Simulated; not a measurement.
**Geometry relaxation of C$_{11}$H$_{2}$ (part 1 of 3)**

C$_{11}$H$_{2}$ (slab, 26 atoms in the cell), computed with DFT PBE+D3(BJ), scalar-relativistic, plane waves, PAW, no spin polarisation.

The structure derives from an entry of the Crystallography Open Database. The input holds or restrains some coordinates.

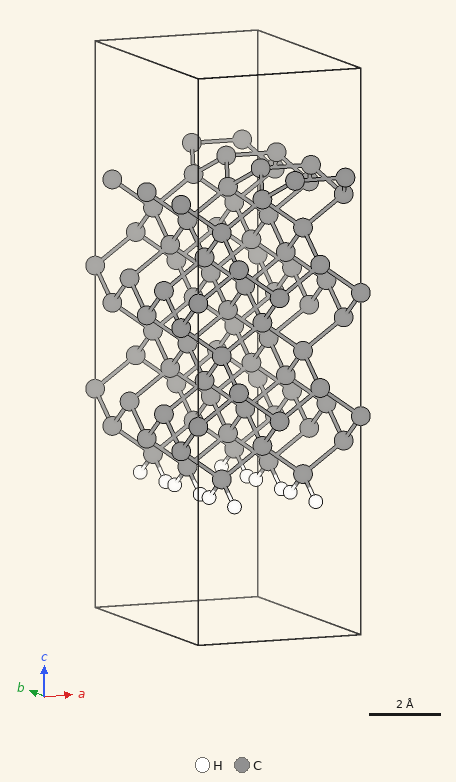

Fig. 1: The starting structure (ball-and-stick view of the 1 × 3 repeat of the cell, with the vacuum cut short, seen slightly off an axis).

Summary:

- outcome: converged under the restraints of the input
- electrons treated: 92
- free energy: −5573.8367 eV
- vacuum level above the Fermi level, top face: 4.67 eV
- vacuum level above the Fermi level, bottom face: 1.67 eV
- Fermi energy: 3.676 eV
- gap on the k-point mesh: 0.62 eV
- final volume: 333.37 Å³
- vacuum level above the Fermi level (upper face): 4.67 eV
- largest force (length of the vector) at the end, held atoms and coordinates included: 13.056 eV/Å
- hardware: 2 threads of Arm Neoverse V1, 24 GiB of memory available, shared host
- wall time: 3.8 min (CPU time 7.6 min)
- peak memory: 0.78 GiB

The program warns: the exchange-correlation potential is rough where the density is thin.

Input:
```yaml
crystal:
  lattice:
    - [5.0301999768, 0.0, 0.0]
    - [0.0, 2.5150999884, 0.0]
    - [0.0, 0.0, 26.3504572858]
  atoms:
    - { symbol: H, position: [0.25, 0.1299113338, 0.3225750471] }
    - { symbol: H, position: [0.25, 0.8700886662, 0.3225750471] }
    - { symbol: H, position: [0.75, 0.8700886662, 0.3225750471] }
    - { symbol: H, position: [0.75, 0.1299113338, 0.3225750471] }
    - { symbol: C, position: [0.25, 0.5, 0.3475551069] }
    - { symbol: C, position: [0.75, 0.5, 0.3475551069] }
    - { symbol: C, position: [0.5, 0.5, 0.3813010917] }
    - { symbol: C, position: [0.0, 0.5, 0.3813010917] }
    - { symbol: C, position: [0.5, 0.0, 0.4150470764] }
    - { symbol: C, position: [0.0, 0.0, 0.4150470764] }
    - { symbol: C, position: [0.75, 0.0, 0.4487930611] }
    - { symbol: C, position: [0.25, 0.0, 0.4487930611] }
    - { symbol: C, position: [0.75, 0.5, 0.4825390458] }
    - { symbol: C, position: [0.25, 0.5, 0.4825390458] }
    - { symbol: C, position: [0.0, 0.5, 0.5162850305] }
    - { symbol: C, position: [0.5, 0.5, 0.5162850305] }
    - { symbol: C, position: [0.0, 0.0, 0.5500310152] }
    - { symbol: C, position: [0.5, 0.0, 0.5500310152] }
    - { symbol: C, position: [0.25, 0.0, 0.5837769999] }
    - { symbol: C, position: [0.75, 0.0, 0.5837769999] }
    - { symbol: C, position: [0.25, 0.5, 0.6175229846] }
    - { symbol: C, position: [0.75, 0.5, 0.6175229846] }
    - { symbol: C, position: [0.5, 0.5, 0.6512689693] }
    - { symbol: C, position: [0.0, 0.5, 0.6512689693] }
    - { symbol: C, position: [0.595, 0.0, 0.6774249529] }
    - { symbol: C, position: [0.905, 0.0, 0.6774249529] }
basis:
  ecutwfc: 420
kpoints:
  mp_grid: { grid: [5, 10, 1] }
hamiltonian:
  xc: pbe
  dispersion: d3bj
scf:
  occupations: { method: gaussian, width: 0.05 }
output:
  forces: true
  eigenvalues: true
  write_density: true
  write_potential: true
  elf: true
  volumetric_format: npy
relax:
  adjacent_minimum: "off"
  f_tol: 0.03
  max_steps: 70
  constraints: [{ sites: [0, 1, 2, 3, 4, 5, 6, 7, 8, 9, 10, 11, 12, 13] }]
efield:
  axis: 3
  dipole_correction: true
```

Launched with:
```bash
dft run input.yaml --threads 2 --pin off --max-ram 5120MiB --backend cpu --events-out ev --progress --plain --runs-dir out
```

The program's output:
```
Engine: dft, aarch64-unknown-linux-gnu
Pseudopotentials: kind: paw
Pseudopotential: H, paw, valence charge 1, recommended cutoff 420 eV (normal), H.paw
Pseudopotential: C, paw, valence charge 4, recommended cutoff 420 eV (normal), C.paw
Functional definition: PBE
  parameter kappa = 0.804
  parameter beta = 0.06672455060314922
  exchange = pbe_x(kappa = kappa, mu = beta*pi^2/3)
  correlation = pbe_c(beta = beta)
Crystal: 26 atoms, lattice volume = 333.372 Å³
Basis set: ecut = 420 eV, 6541 PW (Γ), exchange–correlation on 72×36×360 points (8 copies of the dense FFT grid, shifted against one another)
Bands: 72, of which v1, the nominal top of the filled ones, is band 46 counted from 1 (45 counted from 0)
Symmetry: 4 space group operations
Space group: Pmm2 (ITA 25), of the structure as read, at distance tolerance 6.9e-5 Å
k-points: 18 of 50
Non-local potential: H, projectors of the file, l = 0: 2, l = 1: 1
Non-local potential: C, projectors of the file, l = 0: 2, l = 1: 2, l = 2: 1
PAW form: soft (Blöchl's): semilocal exchange-correlation on the pseudo side does not see the compensation charge
PAW one-centre angular grid: H, 110 points (default); XC on 64 Gauss nodes
PAW one-centre angular grid: C, 110 points (default); XC on 64 Gauss nodes
Initial density: superposition of atomic densities (neutral atoms: chi_scale 0, normalization atom), corrected by the library's trained network
Initial wavefunctions: pseudopotential atomic-orbital guess
Functional: x = pbe(κ = 0.804, μ = 0.2195149727645171), c = pbe(β = 0.06672455060314922)
SCF iter   1: F=—  HF=-5573.047271 eV  |F-HF|=—  |Δ(HF+E_count)|=         —  Δρ=1.62e-2  dr2=8.62e0  ethr=1.77e-3  p=-0.170 e·Å  D=-9.25e-2 V/Å  ΔV_dip=2.44 eV  dr2_dipole=3.61e0  V_vac-E_F(+/−)=4.46/2.02 eV  ⟨swp⟩=11.3  Hψ=8853  notcnv=0  defer=257
efield: sawtooth ramp at fractional position 0.9500 (placed from the atoms, in the widest stretch of the axis that holds none; the zero of the levels goes with the place), width 0.1000; the density the first Hamiltonian is built on has a dipole p = -0.170 e·Å; the dipole correction subtracts the counter field D = -9.25e-2 V/Å, which shifts the + side's vacuum level by +2.44 eV against the − side's; the planar-averaged density in the ramp window peaks in size at 3.2e-5 e/Å³
preconditioner: auto → LDOS  [metal: Δε(μ)=0.029 eV  Ē_g=15.738 eV  σ=0.050 eV  W_gap=0.32  n_scr=48 (ndim 8)  ℏωp=19.5 eV  f_vac=0.545  D(μ)=5.41/eV (n_scr^D=32)  β→1.0]
SCF iter   2: F=—  HF=-5572.804273 eV  |F-HF|=—  |Δ(HF+E_count)|=   2.43e-1  Δρ=1.18e-2  dr2=1.69e0  ethr=1.77e-3  p=-0.161 e·Å  D=-8.72e-2 V/Å  ΔV_dip=2.30 eV  dr2_dipole=6.72e-1  V_vac-E_F(+/−)=4.54/2.24 eV  ⟨swp⟩=3.3  Hψ=2117  notcnv=0  defer=363
SCF iter   3: F=—  HF=-5572.653414 eV  |F-HF|=—  |Δ(HF+E_count)|=   1.51e-1  Δρ=4.61e-3  dr2=1.12e-1  ethr=1.77e-3  p=-0.213 e·Å  D=-1.16e-1 V/Å  ΔV_dip=3.05 eV  dr2_dipole=3.52e-5  V_vac-E_F(+/−)=4.76/1.71 eV  ⟨swp⟩=2.2  Hψ=1712  notcnv=0  defer=364
SCF iter   4: F=—  HF=-5572.642216 eV  |F-HF|=—  |Δ(HF+E_count)|=   1.12e-2  Δρ=2.32e-3  dr2=4.44e-2  ethr=1.22e-4  p=-0.210 e·Å  D=-1.14e-1 V/Å  ΔV_dip=3.00 eV  dr2_dipole=5.92e-4  V_vac-E_F(+/−)=4.94/1.95 eV  ⟨swp⟩=3.5  Hψ=2136  notcnv=0  defer=356
SCF iter   5: F=—  HF=-5572.639272 eV  |F-HF|=—  |Δ(HF+E_count)|=   2.94e-3  Δρ=1.36e-3  dr2=2.81e-2  ethr=4.82e-5  p=-0.231 e·Å  D=-1.25e-1 V/Å  ΔV_dip=3.30 eV  dr2_dipole=1.18e-4  V_vac-E_F(+/−)=5.07/1.76 eV  ⟨swp⟩=3.3  Hψ=2098  notcnv=0  defer=355
SCF iter   6: F=—  HF=-5572.634957 eV  |F-HF|=—  |Δ(HF+E_count)|=   4.32e-3  Δρ=7.38e-4  dr2=1.21e-2  ethr=3.06e-5  p=-0.222 e·Å  D=-1.21e-1 V/Å  ΔV_dip=3.18 eV  dr2_dipole=4.94e-3  V_vac-E_F(+/−)=5.12/1.94 eV  ⟨swp⟩=2.2  Hψ=1572  notcnv=0  defer=353
SCF iter   7: F=—  HF=-5572.634138 eV  |F-HF|=—  |Δ(HF+E_count)|=   8.19e-4  Δρ=2.95e-4  dr2=2.66e-3  ethr=1.31e-5  p=-0.227 e·Å  D=-1.23e-1 V/Å  ΔV_dip=3.24 eV  dr2_dipole=1.60e-3  V_vac-E_F(+/−)=5.18/1.94 eV  ⟨swp⟩=2.2  Hψ=1518  notcnv=0  defer=356
SCF iter   8: F=—  HF=-5572.633985 eV  |F-HF|=—  |Δ(HF+E_count)|=   1.53e-4  Δρ=1.45e-4  dr2=4.32e-4  ethr=2.89e-6  p=-0.231 e·Å  D=-1.25e-1 V/Å  ΔV_dip=3.30 eV  dr2_dipole=2.68e-4  V_vac-E_F(+/−)=5.23/1.93 eV  ⟨swp⟩=2.3  Hψ=1581  notcnv=0  defer=356
SCF iter   9: F=—  HF=-5572.633963 eV  |F-HF|=—  |Δ(HF+E_count)|=   2.17e-5  Δρ=5.59e-5  dr2=3.92e-5  ethr=4.69e-7  p=-0.233 e·Å  D=-1.27e-1 V/Å  ΔV_dip=3.33 eV  dr2_dipole=2.13e-5  V_vac-E_F(+/−)=5.25/1.91 eV  ⟨swp⟩=2.2  Hψ=1619  notcnv=0  defer=356
SCF iter  10: F=-5572.633961 eV  HF=-5572.633962 eV  |F-HF|=1.72e-6  |Δ(HF+E_count)|=   7.30e-7  Δρ=3.30e-5  dr2=4.79e-6  ethr=2.45e-8  p=-0.234 e·Å  D=-1.27e-1 V/Å  ΔV_dip=3.35 eV  dr2_dipole=7.72e-7  V_vac-E_F(+/−)=5.25/1.91 eV  ⟨swp⟩=34.0  Hψ=17891  notcnv=0
SCF 1 converged in 10 iterations: F = -5572.633961 eV  dr2 = 4.79e-6
  Residual-converged pass: ⟨swp⟩=1.0  Hψ=1368  notcnv=0  max |occ|·‖R‖ = 6.9e-9 eV (tolerance 1.0e-8 eV)  dr2=4.79e-6  dr2_onsite=4.45e-8  max |Δocc| = 2.4e-10
  greatest PAW one-centre occupation: 0.667 electrons in one spin orbital (limit 2), on the C atom at site 21 (counted from 0), in its partial waves of l = 0
relax step   1: F+E_penalty+E_count = -5572.63396078 eV  Δ(F+E_penalty+E_count) = +0.000e0 eV  max|allowed force component| = 4.818e0 eV/Å  Δτ_max = 0.0000 Å  (10 SCF iters, dr2 threshold 2.25e-5 eV, accepted)
Initial density: handed on by an earlier stage of this run
Initial wavefunctions: those handed on with the density
iter 1 solved again at ethr=3.37e-4 eV; its pass at ethr=3.10e-3 eV (dr2=3.10e-1 eV) is discarded
SCF iter   1: F=—  HF=-5573.753379 eV  |F-HF|=—  |Δ(HF+E_count)|=         —  Δρ=1.17e-2  dr2=3.02e-1  ethr=3.37e-4  p=-0.234 e·Å  D=-1.27e-1 V/Å  ΔV_dip=3.35 eV  dr2_dipole=1.91e-4  V_vac-E_F(+/−)=5.26/1.91 eV  ⟨swp⟩=2.1  Hψ=5116  notcnv=0  defer=354
efield: sawtooth ramp at fractional position 0.9500 (handed on by an earlier solve), width 0.1000; the density the first Hamiltonian is built on has a dipole p = -0.234 e·Å; the dipole correction subtracts the counter field D = -1.27e-1 V/Å, which shifts the + side's vacuum level by +3.35 eV against the − side's; the planar-averaged density in the ramp window peaks in size at 6.1e-6 e/Å³
preconditioner: auto → LDOS  [insulator: Δε(μ)=0.150 eV  Ē_g=15.985 eV  σ=0.050 eV  W_gap=0.96  n_scr=48 (ndim 8)  ℏωp=19.5 eV  f_vac=0.548  D(μ)=0.16/eV (n_scr^D=2)  ε∞_Penn≈2.5  β→1.0]
SCF iter   2: F=—  HF=-5573.750005 eV  |F-HF|=—  |Δ(HF+E_count)|=   3.37e-3  Δρ=6.92e-3  dr2=2.59e-1  ethr=3.28e-4  p=-0.208 e·Å  D=-1.13e-1 V/Å  ΔV_dip=2.98 eV  dr2_dipole=5.91e-5  V_vac-E_F(+/−)=4.86/1.88 eV  ⟨swp⟩=3.3  Hψ=2242  notcnv=0  defer=354
preconditioner: auto → Resta (q_TF=auto, 2.201 Å⁻¹)  ε∞=2.5  [insulator: Δε(μ)=0.255 eV  Ē_g=15.989 eV  σ=0.050 eV  W_gap=1.00  n_scr=48 (ndim 8)  ℏωp=19.5 eV  f_vac=0.549  D(μ)=0.00/eV (n_scr^D=0)  ε∞_Penn≈2.5  vacuum switching on, ρ_ref=1.9e-2 e/Å³  β→0.5]
SCF iter   3: F=—  HF=-5573.668850 eV  |F-HF|=—  |Δ(HF+E_count)|=   8.12e-2  Δρ=1.83e-3  dr2=3.98e-3  ethr=2.81e-4  p=-0.224 e·Å  D=-1.21e-1 V/Å  ΔV_dip=3.20 eV  dr2_dipole=1.20e-4  V_vac-E_F(+/−)=5.05/1.85 eV  ⟨swp⟩=3.1  Hψ=2353  notcnv=0  defer=371
SCF iter   4: F=—  HF=-5573.669477 eV  |F-HF|=—  |Δ(HF+E_count)|=   6.26e-4  Δρ=4.29e-4  dr2=6.26e-4  ethr=4.32e-6  p=-0.215 e·Å  D=-1.17e-1 V/Å  ΔV_dip=3.08 eV  dr2_dipole=1.59e-4  V_vac-E_F(+/−)=4.99/1.91 eV  ⟨swp⟩=2.8  Hψ=1973  notcnv=0  defer=371
SCF iter   5: F=—  HF=-5573.669487 eV  |F-HF|=—  |Δ(HF+E_count)|=   1.01e-5  Δρ=1.23e-4  dr2=7.91e-5  ethr=1.09e-7  p=-0.220 e·Å  D=-1.19e-1 V/Å  ΔV_dip=3.14 eV  dr2_dipole=2.92e-5  V_vac-E_F(+/−)=5.01/1.87 eV  ⟨swp⟩=27.1  Hψ=17557  notcnv=0
SCF iter   6: F=-5573.669484 eV  HF=-5573.669487 eV  |F-HF|=2.61e-6  |Δ(HF+E_count)|=   7.53e-8  Δρ=4.18e-5  dr2=7.54e-6  ethr=8.59e-8  p=-0.218 e·Å  D=-1.18e-1 V/Å  ΔV_dip=3.12 eV  dr2_dipole=2.65e-7  V_vac-E_F(+/−)=5.00/1.88 eV  ⟨swp⟩=22.2  Hψ=15162  notcnv=0
SCF 2 converged in 6 iterations: F = -5573.669484 eV  dr2 = 7.54e-6
  greatest PAW one-centre occupation: 0.667 electrons in one spin orbital (limit 2), on the C atom at site 4 (counted from 0), in its partial waves of l = 0
relax step   2: F+E_penalty+E_count = -5573.66948415 eV  Δ(F+E_penalty+E_count) = -1.036e0 eV  max|allowed force component| = 2.661e0 eV/Å  Δτ_max = 0.1136 Å  (6 SCF iters, dr2 threshold 1.00e-4 eV, accepted)
SCF iter   1: F=—  HF=-5573.669591 eV  |F-HF|=—  |Δ(HF+E_count)|=         —  Δρ=8.99e-3  dr2=2.65e-1  ethr=1.56e-3  p=-0.218 e·Å  D=-1.18e-1 V/Å  ΔV_dip=3.12 eV  dr2_dipole=1.24e-2  V_vac-E_F(+/−)=4.88/1.76 eV  ⟨swp⟩=4.1  Hψ=3024  notcnv=0  defer=331
efield: sawtooth ramp at fractional position 0.9500 (handed on by an earlier solve), width 0.1000; the density the first Hamiltonian is built on has a dipole p = -0.218 e·Å; the dipole correction subtracts the counter field D = -1.18e-1 V/Å, which shifts the + side's vacuum level by +3.12 eV against the − side's; the planar-averaged density in the ramp window peaks in size at 6.2e-6 e/Å³
preconditioner: auto → Resta (q_TF=auto, 2.201 Å⁻¹)  ε∞=2.5  [insulator: Δε(μ)=0.455 eV  Ē_g=15.875 eV  σ=0.050 eV  W_gap=1.00  n_scr=48 (ndim 8)  ℏωp=19.5 eV  f_vac=0.546  D(μ)=0.00/eV (n_scr^D=0)  ε∞_Penn≈2.5  vacuum switching on, ρ_ref=1.8e-2 e/Å³]
SCF iter   2: F=—  HF=-5573.612521 eV  |F-HF|=—  |Δ(HF+E_count)|=   5.71e-2  Δρ=3.65e-3  dr2=4.17e-2  ethr=2.88e-4  p=-0.262 e·Å  D=-1.42e-1 V/Å  ΔV_dip=3.74 eV  dr2_dipole=6.43e-3  V_vac-E_F(+/−)=5.19/1.45 eV  ⟨swp⟩=2.9  Hψ=2232  notcnv=0  defer=359
SCF iter   3: F=—  HF=-5573.605820 eV  |F-HF|=—  |Δ(HF+E_count)|=   6.70e-3  Δρ=2.00e-3  dr2=6.86e-3  ethr=4.53e-5  p=-0.231 e·Å  D=-1.26e-1 V/Å  ΔV_dip=3.31 eV  dr2_dipole=1.31e-4  V_vac-E_F(+/−)=4.94/1.64 eV  ⟨swp⟩=2.7  Hψ=1791  notcnv=0  defer=359
SCF iter   4: F=—  HF=-5573.605344 eV  |F-HF|=—  |Δ(HF+E_count)|=   4.76e-4  Δρ=9.15e-4  dr2=1.65e-3  ethr=7.45e-6  p=-0.233 e·Å  D=-1.26e-1 V/Å  ΔV_dip=3.33 eV  dr2_dipole=3.45e-5  V_vac-E_F(+/−)=4.93/1.60 eV  ⟨swp⟩=2.3  Hψ=2048  notcnv=0  defer=353
SCF iter   5: F=—  HF=-5573.605142 eV  |F-HF|=—  |Δ(HF+E_count)|=   2.02e-4  Δρ=2.34e-4  dr2=8.65e-5  ethr=1.79e-6  p=-0.229 e·Å  D=-1.24e-1 V/Å  ΔV_dip=3.28 eV  dr2_dipole=7.47e-7  V_vac-E_F(+/−)=4.90/1.61 eV  ⟨swp⟩=2.0  Hψ=1645  notcnv=0  defer=353
SCF iter   6: F=-5573.605152 eV  HF=-5573.605154 eV  |F-HF|=1.42e-6  |Δ(HF+E_count)|=   1.15e-5  Δρ=4.73e-5  dr2=6.56e-6  ethr=9.40e-8  p=-0.229 e·Å  D=-1.25e-1 V/Å  ΔV_dip=3.28 eV  dr2_dipole=3.71e-7  V_vac-E_F(+/−)=4.89/1.61 eV  ⟨swp⟩=28.1  Hψ=17505  notcnv=0
SCF 3 converged in 6 iterations: F = -5573.605152 eV  dr2 = 6.56e-6
  Residual-converged pass: ⟨swp⟩=1.0  Hψ=1368  notcnv=0  max |occ|·‖R‖ = 7.0e-9 eV (tolerance 1.0e-8 eV)  dr2=6.56e-6  dr2_onsite=4.06e-8  max |Δocc| = 1.0e-31
relax step   3: F+E_penalty+E_count = -5573.60515209 eV  Δ(F+E_penalty+E_count) = +6.433e-2 eV  max|allowed force component| = 1.813e0 eV/Å  Δτ_max = 0.0879 Å  (6 SCF iters, dr2 threshold 1.00e-4 eV, rejected (line search))
SCF iter   1: F=—  HF=-5573.893258 eV  |F-HF|=—  |Δ(HF+E_count)|=         —  Δρ=8.47e-3  dr2=2.23e-1  ethr=2.46e-3  p=-0.229 e·Å  D=-1.25e-1 V/Å  ΔV_dip=3.28 eV  dr2_dipole=5.41e-3  V_vac-E_F(+/−)=4.86/1.58 eV  ⟨swp⟩=4.1  Hψ=2783  notcnv=0  defer=326
efield: sawtooth ramp at fractional position 0.9500 (handed on by an earlier solve), width 0.1000; the density the first Hamiltonian is built on has a dipole p = -0.229 e·Å; the dipole correction subtracts the counter field D = -1.25e-1 V/Å, which shifts the + side's vacuum level by +3.28 eV against the − side's; the planar-averaged density in the ramp window peaks in size at 6.2e-6 e/Å³
preconditioner: auto → Resta (q_TF=auto, 2.201 Å⁻¹)  ε∞=2.5  [insulator: Δε(μ)=0.807 eV  Ē_g=15.999 eV  σ=0.050 eV  W_gap=1.00  n_scr=48 (ndim 8)  ℏωp=19.5 eV  f_vac=0.550  D(μ)=0.00/eV (n_scr^D=0)  ε∞_Penn≈2.5  vacuum switching on, ρ_ref=1.9e-2 e/Å³]
SCF iter   2: F=—  HF=-5573.835827 eV  |F-HF|=—  |Δ(HF+E_count)|=   5.74e-2  Δρ=3.28e-3  dr2=1.84e-2  ethr=2.42e-4  p=-0.199 e·Å  D=-1.08e-1 V/Å  ΔV_dip=2.85 eV  dr2_dipole=3.39e-4  V_vac-E_F(+/−)=4.57/1.73 eV  ⟨swp⟩=3.0  Hψ=2277  notcnv=0  defer=373
SCF iter   3: F=—  HF=-5573.833211 eV  |F-HF|=—  |Δ(HF+E_count)|=   2.62e-3  Δρ=1.48e-3  dr2=3.18e-3  ethr=2.00e-5  p=-0.208 e·Å  D=-1.13e-1 V/Å  ΔV_dip=2.97 eV  dr2_dipole=2.93e-5  V_vac-E_F(+/−)=4.65/1.68 eV  ⟨swp⟩=2.1  Hψ=1743  notcnv=0  defer=373
SCF iter   4: F=—  HF=-5573.833162 eV  |F-HF|=—  |Δ(HF+E_count)|=   4.87e-5  Δρ=3.04e-4  dr2=4.31e-4  ethr=3.45e-6  p=-0.206 e·Å  D=-1.12e-1 V/Å  ΔV_dip=2.94 eV  dr2_dipole=6.68e-5  V_vac-E_F(+/−)=4.65/1.71 eV  ⟨swp⟩=2.3  Hψ=1712  notcnv=0  defer=373
SCF iter   5: F=—  HF=-5573.833138 eV  |F-HF|=—  |Δ(HF+E_count)|=   2.36e-5  Δρ=8.16e-5  dr2=3.38e-5  ethr=4.68e-7  p=-0.209 e·Å  D=-1.14e-1 V/Å  ΔV_dip=2.99 eV  dr2_dipole=5.25e-6  V_vac-E_F(+/−)=4.68/1.69 eV  ⟨swp⟩=2.9  Hψ=1627  notcnv=0  defer=373
SCF iter   6: F=—  HF=-5573.833316 eV  |F-HF|=—  |Δ(HF+E_count)|=   1.78e-4  Δρ=2.67e-5  dr2=1.83e-6  ethr=3.67e-8  p=-0.208 e·Å  D=-1.13e-1 V/Å  ΔV_dip=2.98 eV  dr2_dipole=4.94e-8  V_vac-E_F(+/−)=4.67/1.69 eV  ⟨swp⟩=2.1  Hψ=2061  notcnv=0  defer=373
SCF iter   7: F=—  HF=-5573.833317 eV  |F-HF|=—  |Δ(HF+E_count)|=   1.20e-6  Δρ=8.34e-6  dr2=3.54e-7  ethr=1.99e-9  p=-0.209 e·Å  D=-1.13e-1 V/Å  ΔV_dip=2.98 eV  dr2_dipole=4.98e-8  V_vac-E_F(+/−)=4.67/1.69 eV  ⟨swp⟩=2.4  Hψ=1870  notcnv=0  defer=373
SCF iter   8: F=-5573.833317 eV  HF=-5573.833317 eV  |F-HF|=7.50e-9  |Δ(HF+E_count)|=   6.30e-8  Δρ=2.08e-6  dr2=1.89e-8  ethr=1.09e-10  p=-0.208 e·Å  D=-1.13e-1 V/Å  ΔV_dip=2.98 eV  dr2_dipole=4.77e-9  V_vac-E_F(+/−)=4.67/1.69 eV  ⟨swp⟩=24.9  Hψ=13794  notcnv=0
SCF 4 converged in 8 iterations: F = -5573.833317 eV  dr2 = 1.89e-8
relax step   4: F+E_penalty+E_count = -5573.83331748 eV  Δ(F+E_penalty+E_count) = -1.638e-1 eV  max|allowed force component| = 2.455e-1 eV/Å  Δτ_max = 0.0429 Å  (8 SCF iters, accepted)
```
